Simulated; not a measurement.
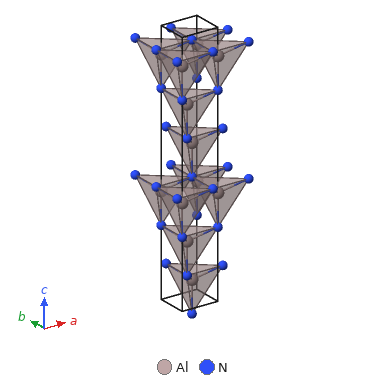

System: AlN, space group F-43m (No. 216). The picture shows the cell.

The given structure:
```xyz
12
Lattice="2.1849 -2.1849 0.0000 2.1849 0.0000 -2.1849 8.7396 8.7396 8.7396" Properties=species:S:1:pos:R:3 pbc="T T T"
Al    5.6440    1.2742    3.4591
Al    3.4591    1.2742    1.2742
Al    7.8289    3.4591    3.4591
Al   12.1987    5.6440    5.6440
Al    7.8289    5.6440    5.6440
Al    3.4591   -0.9107   -0.9107
N     6.7365    2.3667    2.3667
N     6.7365    0.1818    0.1818
N     6.7365    4.5516    4.5516
N    11.1063    6.7365    6.7365
N     6.7365    6.7365    6.7365
N     2.3667    0.1818    0.1818
```

How it was computed, with an electronic-structure code: rigid slide of a crystal across a plane by tilting cell vector c, one fault a cell, unrelaxed, by plane-wave density functional theory with PAW datasets, free energies less that of the undisturbed cell; scalar-relativistic. Level: r2SCAN, no spin polarisation.

```tsv
setting	value
wave cutoff	500 eV
k mesh	8×8×2
occupations	Gaussian
smearing width	0.05 eV
k shift	(0, 0, 0) (mesh steps)
start	relaxed
height of the cut	0 (fraction of cell vector c)
slip vector	(1, 1) (multiples of cell vectors a and b)
```

Describe the result: the fault energy and shear traction against slip. The slip takes the values 0.0000, 0.0833, 0.1667, 0.2500, 0.3333, 0.4167, 0.5000, 0.5833, 0.6667, 0.7500, 0.8333, 0.9167.

The highest fault energy among the points, a lower bound to the barrier to rigid slip along this vector, is 4600 mJ/m² at slip 0.333; no local minimum, hence no metastable fault, shows among the points. The shear traction goes from 0.00 GPa at slip 0.0000 to −15.75 GPa at 0.9167, not monotonically, with a high of 41.69 GPa at 0.1667 and a low of −25.70 GPa at 0.4167. The spacing at cut is 1.89 Å.

```
slip (fraction of the slip vector)  fault energy (mJ/m²)  shear traction (GPa)
                            0.0000                   0.0                  0.00
                            0.0833                 504.7                 23.45
                            0.1667                2023.4                 41.69
                            0.2500                3812.3                 33.24
                            0.3333                4602.8                  0.02
                            0.4167                3929.2                -25.70
                            0.5000                2775.7                -21.78
                            0.5833                2176.6                 -5.26
                            0.6667                2128.0                  0.00
                            0.7500                1936.4                -10.16
                            0.8333                1232.6                -19.77
                            0.9167                 385.4                -15.75
```

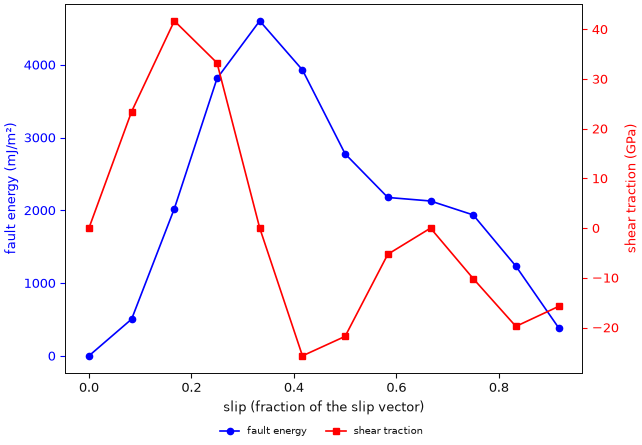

Run times: 12 of the runs behind this (r2SCAN single point; inputs of 12 atoms) took 11 to 27 s of wall time each (median 19 s), on 2 threads of Intel Xeon Platinum 8259CL (Skylake/Cascade Lake). Launch command: `dft run input.yaml --threads 2 --pin off --max-ram 5120MiB --backend cpu --events-out ev --progress --plain --runs-dir out`. The hosts were shared, and the program was a development build.
